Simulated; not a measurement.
**Geometry relaxation of CrGa15P16 (part 1 of 2)**

System: CrGa15P16 (defect cell, 32 atoms in the cell).
Method: DFT, PBE, plane waves, PAW, spin-polarised.

The structure derives from a Materials Project entry. Some settings of this run were made unusual or wrong on purpose.

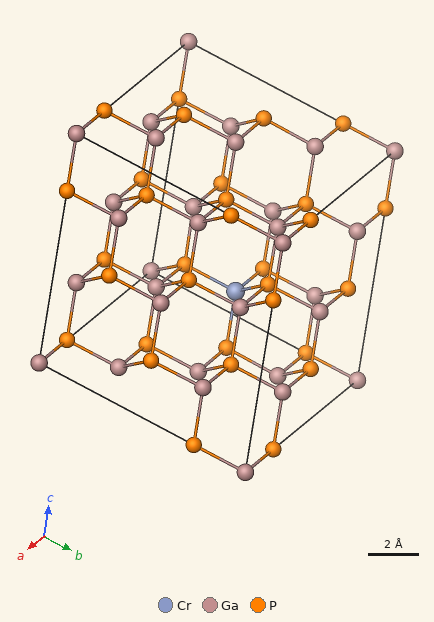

Fig. 1: The structure as given in the input (ball-and-stick view of the cell of the calculation, seen at an oblique angle). An atom can appear more than once, as a periodic image.

**Outcome**

```csv
quantity,value
outcome,converged
electrons treated,289
free energy,−72226.2290 eV
Fermi energy,7.380 eV
gap on the k-point mesh,none (metallic)
net moment of the cell,3.00 μB
integrated absolute moment,3.65 μB
final volume,667.36 Å³
largest force (length of the vector) at the end,0.009 eV/Å
hardware,"4 threads of Arm Neoverse V1, 24 GiB of memory available, shared host"
wall time,74 s (CPU time 4.8 min)
peak memory,2.2 GiB
```

**Remarks**

The input was spoiled on purpose: a density cutoff below the usual four times the waves' (`basis.ecutrho_ratio`). The run converged; whether the setting changed the result can't be told without a sound run beside it. The program warns: the cutoff is below the recommended one.

**Input**
```yaml
crystal:
  lattice:
    - [5.5051169748, 5.5051169748, -5.5051169748]
    - [-5.5051169748, -5.5051169748, -5.5051169748]
    - [-5.5051169748, 5.5051169748, 5.5051169748]
  atoms:
    - { symbol: Cr, position: [0.25, 0.5, 0.25], spin: 1.0 }
    - { symbol: Ga, position: [0.4996343494, 0.2503080403, 0.25] }
    - { symbol: Ga, position: [0.75, 0.0, 0.25] }
    - { symbol: Ga, position: [0.75, 0.5, 0.75] }
    - { symbol: Ga, position: [0.0003080403, 0.5, 0.4996343494] }
    - { symbol: Ga, position: [0.25, 0.2503080403, 0.4996343494] }
    - { symbol: Ga, position: [0.4996919597, -0.0006736909, 0.4996919597] }
    - { symbol: Ga, position: [0.7493263091, 0.7496919597, 0.4996919597] }
    - { symbol: Ga, position: [1.0003080403, 0.7496343494, 0.25] }
    - { symbol: Ga, position: [0.4996343494, 0.5, 0.0003080403] }
    - { symbol: Ga, position: [0.7506736909, 0.2503656506, 0.0003656506] }
    - { symbol: Ga, position: [0.0003656506, 0.2503656506, 0.7506736909] }
    - { symbol: Ga, position: [0.25, 1.0, 0.75] }
    - { symbol: Ga, position: [0.4996919597, 0.7496919597, 0.7493263091] }
    - { symbol: Ga, position: [0.0003656506, 0.0006736909, 0.0003656506] }
    - { symbol: Ga, position: [0.25, 0.7496343494, 0.0003080403] }
    - { symbol: P, position: [0.25, 0.5, 0.0039573479] }
    - { symbol: P, position: [0.5001247017, 0.2501041195, 0.0001041195] }
    - { symbol: P, position: [0.7499794178, -2.05822e-05, -0.0001247017] }
    - { symbol: P, position: [0.7500205822, 0.5, 0.4998958805] }
    - { symbol: P, position: [0.0039573479, 0.5, 0.25] }
    - { symbol: P, position: [0.25, 0.2539573479, 0.25] }
    - { symbol: P, position: [0.4998958805, 2.05822e-05, 0.25] }
    - { symbol: P, position: [0.7500205822, 0.7498958805, 0.25] }
    - { symbol: P, position: [0.0001041195, 0.7501247017, 0.0001041195] }
    - { symbol: P, position: [0.4998958805, 0.5, 0.7500205822] }
    - { symbol: P, position: [0.7499794178, 0.2498752983, 0.7499794178] }
    - { symbol: P, position: [0.0001041195, 0.2501041195, 0.5001247017] }
    - { symbol: P, position: [0.25, 2.05822e-05, 0.4998958805] }
    - { symbol: P, position: [0.4960426521, 0.7460426521, 0.4960426521] }
    - { symbol: P, position: [-0.0001247017, -2.05822e-05, 0.7499794178] }
    - { symbol: P, position: [0.25, 0.7498958805, 0.7500205822] }
  host:
    lattice:
      - [0.0, 2.7525584874, 2.7525584874]
      - [2.7525584874, 0.0, 2.7525584874]
      - [2.7525584874, 2.7525584874, 0.0]
    atoms:
      - { symbol: Ga, position: [0.0, 0.0, 0.0] }
      - { symbol: P, position: [0.25, 0.25, 0.25] }
basis:
  ecutwfc: 420
  xc_grid: 2
  ecutrho_ratio: 2
kpoints:
  mp_grid: { grid: [2, 2, 2], shift: [0.5, 0.5, 0.5] }
hamiltonian:
  xc: pbe
scf:
  occupations: { method: gaussian, width: 0.01 }
  max_iter: 60
output:
  forces: true
  eigenvalues: true
magnetization:
  spin_polarized: true
relax:
  adjacent_minimum: "off"
  f_tol: 0.025
  max_steps: 45
```

Launched with:
```bash
dft run input.yaml --threads 4 --pin off --max-ram 10240MiB --backend cpu --events-out ev --progress --plain --runs-dir out
```

**The program's output**
```
Warning: basis.ecutrho_ratio = 2 (ecutrho = 840 eV) is below the records' recommended 1680 eV
settings of this run that can trade accuracy for cost: basis.ecutrho_ratio < 4. Do not mix this run's numbers with those of runs without the same settings; the input reference describes each key
The last accepted step is kept in [file] (removed where the run ends without a failure and the disk answers)
Engine: dft, aarch64-unknown-linux-gnu
Pseudopotentials: kind: paw
Pseudopotential: Cr, paw, valence charge 14, recommended cutoff 420 eV (normal), Cr.paw
Pseudopotential: Ga, paw, valence charge 13, recommended cutoff 420 eV (normal), Ga.paw
Pseudopotential: P, paw, valence charge 5, recommended cutoff 420 eV (normal), P.paw
Functional definition: PBE
  parameter kappa = 0.804
  parameter beta = 0.06672455060314922
  exchange = pbe_x(kappa = kappa, mu = beta*pi^2/3)
  correlation = pbe_c(beta = beta)
Crystal: 32 atoms, lattice volume = 667.359 Å³
Basis set: ecut = 420 eV, 13067 PW (Γ), exchange–correlation on 108×108×108 points (8 copies of the dense FFT grid, shifted against one another)
Bands: 177, of which v1, the nominal top of the filled ones, is band 145 counted from 1 (144 counted from 0)
Symmetry: 24 space group operations
Space group: I-43m (ITA 217), of the structure as read, at distance tolerance 8.7e-5 Å
Magnetic group: BNS 217.78 (UNI 1580), of the structure as read, at distance tolerance 8.7e-5 Å
k-points: 2 of 8 (time reversal used)
Non-local potential: Cr, projectors of the file, l = 0: 3, l = 1: 2, l = 2: 3, l = 3: 1
Non-local potential: Ga, projectors of the file, l = 0: 2, l = 1: 2, l = 2: 3, l = 3: 1
Non-local potential: P, projectors of the file, l = 0: 2, l = 1: 2, l = 2: 2
PAW form: soft (Blöchl's): semilocal exchange-correlation on the pseudo side does not see the compensation charge
PAW one-centre angular grid: Cr, 590 points (default); XC on 64 Gauss nodes
PAW one-centre angular grid: Ga, 590 points (default); XC on 64 Gauss nodes
PAW one-centre angular grid: P, 110 points (default); XC on 64 Gauss nodes
Initial density: superposition of atomic densities (chi_scale 0.1, normalization cell)
Starting moments: Σ|m| = 1 μB on 1 of 32 sites
Initial wavefunctions: pseudopotential atomic-orbital guess
Functional: x = pbe(κ = 0.804, μ = 0.2195149727645171), c = pbe(β = 0.06672455060314922)
SCF iter   1: F=—  HF=-72230.281364 eV  |F-HF|=—  |Δ(HF+E_count)|=         —  Δρ=2.84e-2 (↑2.84e-2 ↓2.80e-2)  dr2=2.44e1  dr2_m=3.36e-2  M=1.000 μB ∫|m|=1.186 μB  β_m=0.30  ethr=3.10e-3  ⟨swp⟩=7.5  Hψ=2822  notcnv=0  defer=8
Mixer restart at iter 1: flushing history
preconditioner: auto → Resta (q_TF=auto, 2.373 Å⁻¹)  ε∞=4.5  [insulator: Δε(μ)=0.120 eV  Ē_g=12.836 eV  σ=0.010 eV  W_gap=0.67  n_scr=140 (ndim 8)  ℏωp=24.1 eV  f_vac=0.015  D(μ)=38.61/eV (n_scr^D=380)  ε∞_Penn≈4.5]
spin=Collinear: Resta preconditioning applied to the charge; magnetization (m = ρ↑ − ρ↓) channel mixes plain (no charge-response kernel on spin).
SCF iter   2: F=—  HF=-72227.130707 eV  |F-HF|=—  |Δ(HF+E_count)|=    3.15e0  Δρ=1.69e-2 (↑1.69e-2 ↓1.63e-2)  dr2=7.07e0  dr2_m=4.42e-2  M=1.000 μB ∫|m|=1.208 μB  β_m=0.41  ethr=3.10e-3  ⟨swp⟩=4.0  Hψ=1448  notcnv=0  defer=107
SCF iter   3: F=—  HF=-72225.940026 eV  |F-HF|=—  |Δ(HF+E_count)|=    1.19e0  Δρ=9.06e-3 (↑8.84e-3 ↓9.06e-3)  dr2=1.86e0  dr2_m=1.34e-2  M=1.000 μB ∫|m|=1.262 μB  β_m=0.50  ethr=2.45e-3  ⟨swp⟩=2.8  Hψ=853  notcnv=0  defer=106
SCF iter   4: F=—  HF=-72225.720722 eV  |F-HF|=—  |Δ(HF+E_count)|=   2.19e-1  Δρ=2.78e-3 (↑2.78e-3 ↓2.12e-3)  dr2=1.66e-1  dr2_m=3.80e-3  M=1.000 μB ∫|m|=1.344 μB  β_m=0.60  ethr=6.43e-4  ⟨swp⟩=3.0  Hψ=953  notcnv=0  defer=106
SCF iter   5: F=—  HF=-72226.683230 eV  |F-HF|=—  |Δ(HF+E_count)|=         —  Δρ=2.02e-2 (↑2.02e-2 ↓1.93e-2)  dr2=1.11e-1  dr2_m=2.30e0  M=3.000 μB ∫|m|=3.320 μB  β_m=1.00  ethr=5.74e-5  ⟨swp⟩=3.5  Hψ=1367  notcnv=0  defer=106
Mixer restart at iter 5: flushing history
SCF iter   6: F=—  HF=-72226.217668 eV  |F-HF|=—  |Δ(HF+E_count)|=   4.66e-1  Δρ=2.58e-3 (↑8.33e-4 ↓2.58e-3)  dr2=7.86e-2  dr2_m=9.02e-3  M=3.000 μB ∫|m|=3.530 μB  β_m=0.60  ethr=1.73e-5  ⟨swp⟩=4.5  Hψ=1509  notcnv=0  defer=106
SCF iter   7: F=—  HF=-72226.237214 eV  |F-HF|=—  |Δ(HF+E_count)|=   1.95e-2  Δρ=2.94e-3 (↑2.94e-3 ↓8.70e-4)  dr2=3.16e-2  dr2_m=1.97e-2  M=3.000 μB ∫|m|=3.617 μB  β_m=0.55  ethr=1.73e-5  ⟨swp⟩=4.8  Hψ=1451  notcnv=0  defer=102
SCF iter   8: F=—  HF=-72226.226332 eV  |F-HF|=—  |Δ(HF+E_count)|=   1.09e-2  Δρ=9.31e-4 (↑4.09e-4 ↓9.31e-4)  dr2=5.17e-3  dr2_m=2.48e-3  M=3.000 μB ∫|m|=3.610 μB  β_m=0.66  ethr=1.09e-5  ⟨swp⟩=3.8  Hψ=1358  notcnv=0  defer=102
SCF iter   9: F=—  HF=-72226.229534 eV  |F-HF|=—  |Δ(HF+E_count)|=         —  Δρ=6.02e-4 (↑6.02e-4 ↓2.11e-4)  dr2=2.01e-3  dr2_m=6.98e-4  M=3.000 μB ∫|m|=3.655 μB  β_m=0.66  ethr=1.79e-6  ⟨swp⟩=3.5  Hψ=1385  notcnv=0  defer=102
Mixer restart at iter 9: flushing history
SCF iter  10: F=—  HF=-72226.229306 eV  |F-HF|=—  |Δ(HF+E_count)|=   2.28e-4  Δρ=3.38e-4 (↑3.38e-4 ↓2.10e-4)  dr2=2.06e-3  dr2_m=4.10e-5  M=3.000 μB ∫|m|=3.653 μB  β_m=0.53  ethr=6.97e-7  ⟨swp⟩=3.2  Hψ=1413  notcnv=0  defer=106
SCF iter  11: F=—  HF=-72226.228976 eV  |F-HF|=—  |Δ(HF+E_count)|=   3.30e-4  Δρ=1.04e-4 (↑1.04e-4 ↓7.56e-5)  dr2=5.77e-5  dr2_m=4.04e-5  M=3.000 μB ∫|m|=3.659 μB  β_m=0.73  ethr=6.97e-7  ⟨swp⟩=2.8  Hψ=1340  notcnv=0  defer=105
SCF iter  12: F=—  HF=-72226.229029 eV  |F-HF|=—  |Δ(HF+E_count)|=   5.33e-5  Δρ=4.53e-5 (↑3.63e-5 ↓4.53e-5)  dr2=2.23e-5  dr2_m=4.34e-6  M=3.000 μB ∫|m|=3.662 μB  β_m=0.71  ethr=2.00e-8  ⟨swp⟩=3.0  Hψ=1332  notcnv=0  defer=105
SCF iter  13: F=-72226.229042 eV  HF=-72226.229042 eV  |F-HF|=2.33e-8  |Δ(HF+E_count)|=   1.25e-5  Δρ=1.27e-5 (↑1.27e-5 ↓8.36e-6)  dr2=3.99e-6  dr2_m=6.03e-8  M=3.000 μB ∫|m|=3.664 μB  ethr=5.41e-9  ⟨swp⟩=12.8  Hψ=4152  notcnv=0
SCF 1 converged in 13 iterations: F = -72226.229042 eV  dr2 = 3.99e-6
  greatest PAW one-centre occupation: 1.000 electrons in one spin orbital (limit 2), on the Cr atom at site 0 (counted from 0), in its partial waves of l = 0
relax step   1: F+E_penalty+E_count = -72226.22904186 eV  Δ(F+E_penalty+E_count) = +0.000e0 eV  max|allowed force component| = 6.063e-3 eV/Å  Δτ_max = 0.0000 Å  (13 SCF iters, dr2 threshold 1.56e-5 eV, accepted)
Initial density: handed on by an earlier stage of this run
Starting moments: Σ|m| = 1 μB on 1 of 32 sites; this step starts from the density that it was given
Initial wavefunctions: those handed on with the density
iter 1 solved again at ethr=5.48e-10 eV; its pass at ethr=3.10e-3 eV (dr2=1.58e-6 eV) is discarded
SCF iter   1: F=—  HF=-72226.229042 eV  |F-HF|=—  |Δ(HF+E_count)|=         —  Δρ=7.17e-6 (↑7.17e-6 ↓6.32e-6)  dr2=1.59e-6  dr2_m=1.97e-8  M=3.000 μB ∫|m|=3.665 μB  β_m=0.65  ethr=5.48e-10  ⟨swp⟩=1.0  Hψ=1664  notcnv=0
preconditioner: auto → Resta (q_TF=auto, 2.373 Å⁻¹)  ε∞=4.3  [insulator: Δε(μ)=0.217 eV  Ē_g=13.334 eV  σ=0.010 eV  W_gap=0.83  n_scr=140 (ndim 8)  ℏωp=24.1 eV  f_vac=0.048  D(μ)=53.00/eV (n_scr^D=626)  ε∞_Penn≈4.3]
spin=Collinear: Resta preconditioning applied to the charge; magnetization (m = ρ↑ − ρ↓) channel mixes plain (no charge-response kernel on spin).
SCF iter   2: F=—  HF=-72226.229043 eV  |F-HF|=—  |Δ(HF+E_count)|=   1.80e-6  Δρ=3.99e-6 (↑3.99e-6 ↓3.84e-6)  dr2=6.29e-7  dr2_m=7.76e-9  M=3.000 μB ∫|m|=3.665 μB  β_m=0.65  ethr=5.48e-10  ⟨swp⟩=2.0  Hψ=1275  notcnv=0
SCF iter   3: F=—  HF=-72226.229044 eV  |F-HF|=—  |Δ(HF+E_count)|=   9.03e-7  Δρ=2.75e-6 (↑2.75e-6 ↓2.29e-6)  dr2=1.93e-7  dr2_m=1.76e-9  M=3.000 μB ∫|m|=3.665 μB  β_m=0.65  ethr=2.18e-10  ⟨swp⟩=2.0  Hψ=1280  notcnv=0
SCF iter   4: F=—  HF=-72226.229045 eV  |F-HF|=—  |Δ(HF+E_count)|=   3.04e-7  Δρ=3.55e-7 (↑3.55e-7 ↓2.80e-7)  dr2=2.17e-9  dr2_m=3.26e-10  M=3.000 μB ∫|m|=3.665 μB  β_m=0.81  ethr=6.69e-11  ⟨swp⟩=2.2  Hψ=1288  notcnv=0
SCF iter   5: F=-72226.229045 eV  HF=-72226.229045 eV  |F-HF|=5.41e-9  |Δ(HF+E_count)|=   1.78e-9  Δρ=6.12e-7 (↑6.12e-7 ↓2.40e-7)  dr2=5.58e-9  dr2_m=2.50e-10  M=3.000 μB ∫|m|=3.665 μB  ethr=1.00e-12  ⟨swp⟩=2.0  Hψ=2460  notcnv=0
SCF 2 converged in 5 iterations: F = -72226.229045 eV  dr2 = 5.58e-9
relax step   2: F+E_penalty+E_count = -72226.22904457 eV  Δ(F+E_penalty+E_count) = -2.706e-6 eV  max|allowed force component| = 6.098e-3 eV/Å  Δτ_max = 0.0000 Å  (5 SCF iters, accepted)
```

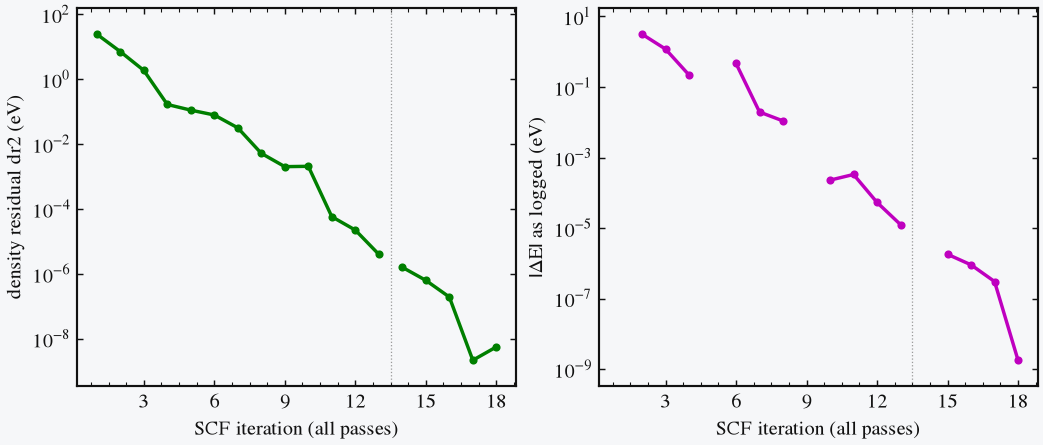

Fig. 2: Convergence of the self-consistent field: density residual dr2 and size of the energy change against the SCF iteration. The dotted lines part the SCF passes of the relaxation: geometry steps, rejected trials and re-solves on a re-selected basis. The passes take 13 and 5 iterations.

```
SCF converged after 5 iterations
Magnetization: 3.0000 μB (146.0000 up, 143.0000 down)
Absolute magnetization: 3.6539 μB (∫|ρ↑−ρ↓|, with the PAW one-centre terms)
Spin contamination: 0.2041 ħ² per cell (⟨S²⟩ above its minimum at these occupations)
Per-site moments (μB) at R_I (Å): [(2.5187469280747896, 0.9677463263019714), (0.006876075183956212, 0.9832802288197214), (0.0023547974547738692, 0.983748065431838), (0.0023547974547738393, 0.9837480654318381), (0.006876075183956408, 0.9832802288197212), (0.006876075183956286, 0.9832802288197212), (0.006876075183956181, 0.9832802288197212), (0.006876075183956087, 0.9832802288197212), (0.006876075183956256, 0.9832802288197214), (0.006876075183956262, 0.9832802288197209), (0.006876075183956162, 0.983280228819722), (0.006876075183956296, 0.9832802288197218), (0.002354797454774055, 0.9837480654318378), (0.006876075183956216, 0.9832802288197211), (0.006876075183956445, 0.9832802288197218), (0.006876075183956222, 0.9832802288197214), (-0.04800840695266622, 0.9677463263019719), (-0.00014721151671487584, 0.9832802288197212), (-0.00014721151671507506, 0.9832802288197218), (-0.00014721151671490888, 0.9832802288197212), (-0.04800840695266655, 0.9677463263019714), (-0.048008406952665436, 0.9677463263019717), (-0.00014721151671508008, 0.9832802288197212), (-0.00014721151671483965, 0.9832802288197209), (-0.0001472115167150733, 0.9832802288197214), (-0.00014721151671507316, 0.9832802288197212), (-0.00014721151671479003, 0.9832802288197218), (-0.0001472115167148547, 0.9832802288197212), (-0.00014721151671512052, 0.9832802288197212), (-0.048008406952666574, 0.9677463263019714), (-0.0001472115167149622, 0.9832802288197218), (-0.0001472115167148425, 0.9832802288197211)]
Free energy (F): -72226.229045 eV
Harris-Foulkes:  -72226.229045 eV  (|F-HF|=5.41e-9)
Internal energy: -72226.226394 eV  (E = F + TS)
E sigma→0 (E₀):  -72226.227720 eV
Entropy (-TS):   -0.002650 eV (-0.083 meV/atom)
Fermi energy:    7.380235 eV
--- Per-component energies (eV) ---
  E_band       = -1251.744509
  E_kinetic    = 3190.146852
  E_local      = -35424.490646  (includes V_loc(G=0)·N_el)
  E_nonlocal   = 6998.587585
  E_hartree    = 16267.872317
  E_xc         = -2153.215772
  E_vxc        = -2011.365537  (∫ρ·V_xc dr)
  E_paw        = -40144.534623  (= ΣΔE_a)
  E_vpaw       = -6539.586212  (= ΣTr[D̂ρ^β])
  E_aug_tail   = -0.779548  (compensation charges beyond the density's cutoff)
  E_ewald      = -20959.812560
  E_smearing   = -0.002650  (= −TS)
  E_closure    = -0.000000  (closes the sum)
  Σ components = -72226.229045   (vs F -72226.229045, Δ=0.00e0)
--- Forces (eV/Å), atoms counted from 1 ---
  atom   1  Cr    -0.00000000     0.00000000    -0.00000000
  atom   2  Ga     0.00609765     0.00609765    -0.00352364
  atom   3  Ga     0.00000000    -0.00000000     0.00000000
  atom   4  Ga    -0.00000000    -0.00000000     0.00000000
  atom   5  Ga    -0.00609765     0.00352364     0.00609765
  atom   6  Ga    -0.00352364     0.00609765     0.00609765
  atom   7  Ga    -0.00609765    -0.00352364    -0.00609765
  atom   8  Ga     0.00352364     0.00609765    -0.00609765
  atom   9  Ga    -0.00609765    -0.00609765    -0.00352364
  atom  10  Ga     0.00609765     0.00352364    -0.00609765
  atom  11  Ga     0.00352364    -0.00609765     0.00609765
  atom  12  Ga     0.00609765    -0.00609765     0.00352364
  atom  13  Ga     0.00000000    -0.00000000    -0.00000000
  atom  14  Ga    -0.00609765     0.00609765     0.00352364
  atom  15  Ga     0.00609765    -0.00352364     0.00609765
  atom  16  Ga    -0.00352364    -0.00609765    -0.00609765
  atom  17  P      0.00085937    -0.00085937    -0.00085937
  atom  18  P     -0.00467530    -0.00088293     0.00088293
  atom  19  P     -0.00088293     0.00088293    -0.00467530
  atom  20  P     -0.00088293    -0.00467530     0.00088293
  atom  21  P     -0.00085937    -0.00085937     0.00085937
  atom  22  P      0.00085937     0.00085937     0.00085937
  atom  23  P      0.00088293     0.00088293     0.00467530
  atom  24  P     -0.00088293    -0.00088293     0.00467530
  atom  25  P      0.00088293     0.00467530     0.00088293
  atom  26  P      0.00088293    -0.00467530    -0.00088293
  atom  27  P     -0.00088293     0.00467530    -0.00088293
  atom  28  P      0.00088293    -0.00088293    -0.00467530
  atom  29  P      0.00467530     0.00088293     0.00088293
  atom  30  P     -0.00085937     0.00085937    -0.00085937
  atom  31  P     -0.00467530     0.00088293    -0.00088293
  atom  32  P      0.00467530    -0.00088293    -0.00088293
  max |Σ_I F_I| component: 1.24e-17 eV/Å
--- Band table (eV) ---
```
